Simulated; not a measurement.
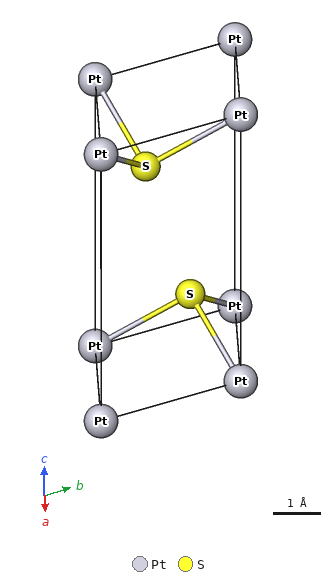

Phonons of crystalline PtS2, at the zone centre. A ball-and-stick model of the cell of the calculation, seen from a free direction.

Computed with DFT PBE, scalar-relativistic, plane waves, PAW. Set-up: plane-wave cutoff 420 eV; k-point mesh 12 × 12 × 4; occupations fixed; no spin polarisation.

Frequencies are those without the non-analytic (LO–TO) term.

Q: List the optical modes.

A: The calculation's cell holds 3 atoms, so there are 6 optical modes, in 4 levels. The optical modes span E_g + E_u + A₂u + A₁g. No level is unstable.

```csv
level,symmetry,frequency (cm⁻¹),activity
1,E_g,287,Raman-active
2,E_u,306,infrared-active
3,A₂u,317,infrared-active
4,A₁g,324,Raman-active
```

The displacement patterns (one member of each degenerate set):

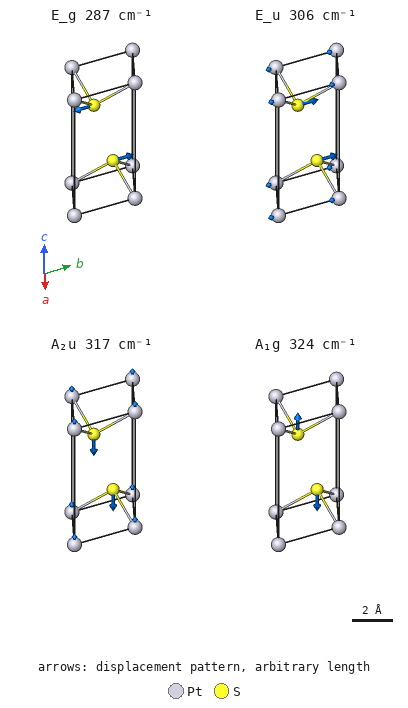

Limits of the set-up: without a dispersion correction the spacing of layers or molecules that only dispersion holds together is unreliable.

Run time: the PBE phonon run behind this took 6.2 min on one thread of Arm Neoverse V2, with a peak memory of 1.1 GiB. Command: `dft run input.yaml --threads 1 --pin off --max-ram 2560MiB --backend cpu --events-out ev --progress --plain --runs-dir out`. The host was shared, so the time is rough. The program was a development build.
